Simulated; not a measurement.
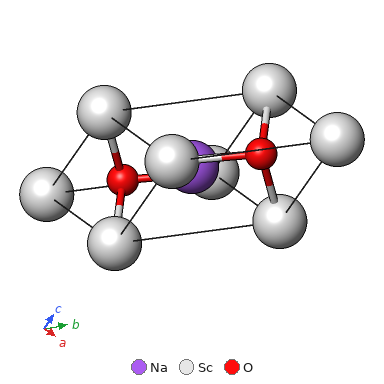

System: NaScO₂, space group R-3m (No. 166). The picture shows the cell.

The given structure:
```xyz
4
Lattice="1.5830 0.9139 5.4233 -1.5830 0.9139 5.4233 0.0000 -1.8279 5.4233" Properties=species:S:1:pos:R:3 pbc="T T T"
Na    0.0000    0.0000    8.1350
Sc    0.0000    0.0000    0.0000
O     0.0000    0.0000    4.2627
O     0.0000    0.0000   12.0073
```

Calculation: deformation of a crystal at fixed volume, lengths along the axis scaled against those across it, fractional coordinates fixed, by plane-wave density functional theory with PAW datasets, free energies less that of the undisturbed cell, pressure positive in compression; scalar-relativistic. Level: LDA, no spin polarisation.

- wave cutoff: 420 eV
- k mesh: 9×9×9
- occupations: Gaussian
- smearing width: 0.05 eV
- k shift: (0, 0, 0) (mesh steps)
- start: as given
- path: axial
- axis direction: (0, 0, 1) (Cartesian unit vector)

What does the calculation give for the energy change, pressure and gap on the k mesh against relative axial ratio? The relative axial ratio takes the values 0.80, 0.85, 0.92, 0.96, 1.00, 1.05, 1.10, 1.20, 1.30.

The energy change is 176 meV/atom at relative axial ratio 0.80 and 404 meV/atom at 1.30; the lowest computed point is at relative axial ratio 1.00 (0 meV/atom), in a single well. The pressure rises from −13.882 GPa at relative axial ratio 0.80 to −6.652 GPa at 1.30. The gap on the k mesh stays open and runs from 3.412 eV at relative axial ratio 0.80 to 1.994 eV at 1.30, with its largest value, 3.791 eV, at 0.96.

```tsv
axial ratio relative to the start	energy change (meV/atom)	pressure (GPa)	gap on the k mesh (eV)
0.80	176	-13.882	3.412
0.85	98	-12.764	3.586
0.92	26	-11.426	3.765
0.96	5	-10.758	3.791
1.00	0	-10.147	3.687
1.05	14	-9.453	3.510
1.10	52	-8.824	3.283
1.20	189	-7.701	2.701
1.30	404	-6.652	1.994
```

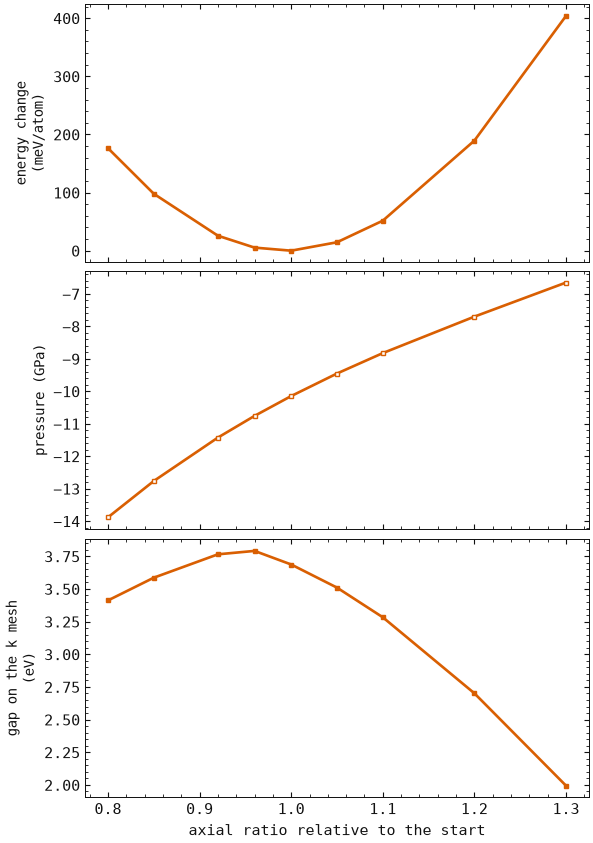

Keep in mind: odd k mesh can miss points on the zone edge; reference crystal is not relaxed; the atomic fractions, and in a volume scan the shape, are frozen while scaling, which makes layered, chain and framework solids too stiff.

Timing: 9 of the runs behind this (LDA single point; inputs of 4 atoms) took 3.7 to 4.5 s of wall time each (median 4.4 s), on one thread (processor not recorded). The program was a development build.
